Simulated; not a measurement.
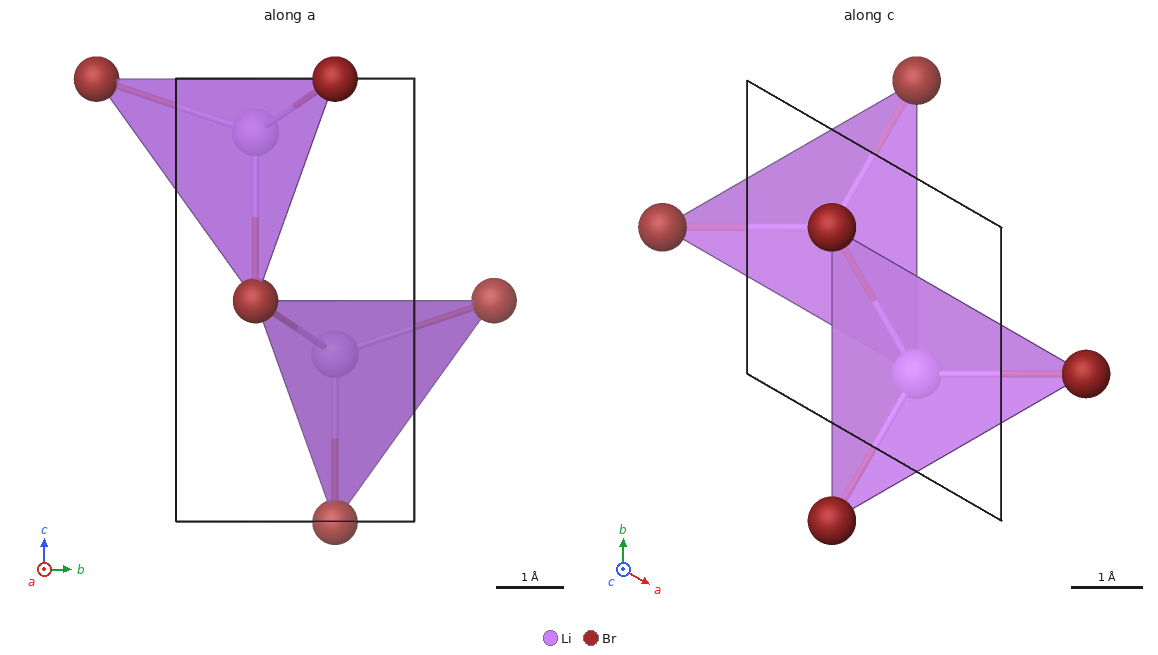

The image is a polyhedral drawing of a crystal, viewed along the a axis and along the c axis. Atoms at the boundary of the conventional unit cell (the box) are drawn once for each face, edge or corner they touch. A few atoms beyond the faces are included.

LiBr, space group P6_3mc (No. 186), a = 4.16 Å, b = 4.16 Å, c = 6.69 Å, α = 90.00°, β = 90.00°, γ = 120.00°.

All computed values are from the program, DFT, r2SCAN0, plane waves, PAW. Settings: a plane-wave cutoff of 500 eV, k-point mesh 6×6×4, no spin polarisation.

Question: Does it come out as a metal, or with a gap?

Answer: An insulator at this level, with a gap of 7.20 eV, direct.

Question: State the hydrostatic pressure.

Answer: The computed pressure is -0.2 GPa (stretched: it would shrink).

Origin of the cell: a structure listed in the Materials Project. Earlier steps of the study may have refined or changed the cell and positions. It went into a calculation with the program.

The r2SCAN0 single point behind this (4 atoms in its input) took 40 s (wall time) on one NVIDIA H100 GPU, with 2 threads of AMD EPYC 7R13 (Zen 3). The host was shared with other jobs. The program was a development build.
